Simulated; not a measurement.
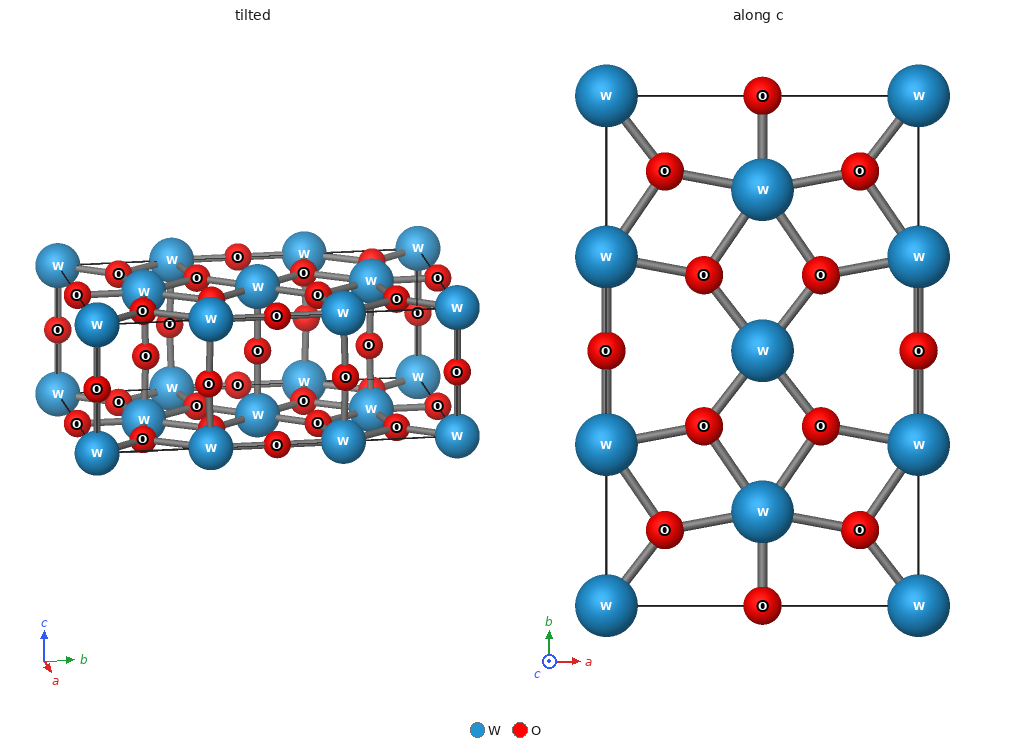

Shown here is a ball-and-stick view of the crystal, taken slightly off an axis and along the c axis. One conventional unit cell is framed, with atoms on its boundary repeated.

Cell: a = 6.386 Å, b = 10.430 Å, c = 3.798 Å, α = 90.00°, β = 90.00°, γ = 90.00°.

Pairs joined by sticks: O–W up to 2.44 Å (cut-off distances).

What composition does the cell have?

Answer. W$_{3}$O$_{8}$. The cell holds 6 W, 16 O, counting shared atoms by their share.

What kind of lattice is this?

Answer. Base-centred orthorhombic.

How far does the bonding extend?

Answer. The bonds build a three-dimensional framework.

Origin of the cell: a structure as deposited in the Crystallography Open Database. The atoms were relaxed in a fixed cell with the program, DFT PBE, scalar-relativistic, plane waves, PAW.

Timing: the PBE relaxation behind this (11 atoms in its input) took 6.4 min (wall time) on 2 threads of Arm Neoverse V1, with a peak memory of 0.86 GiB. The host was shared, and the program was a development build.
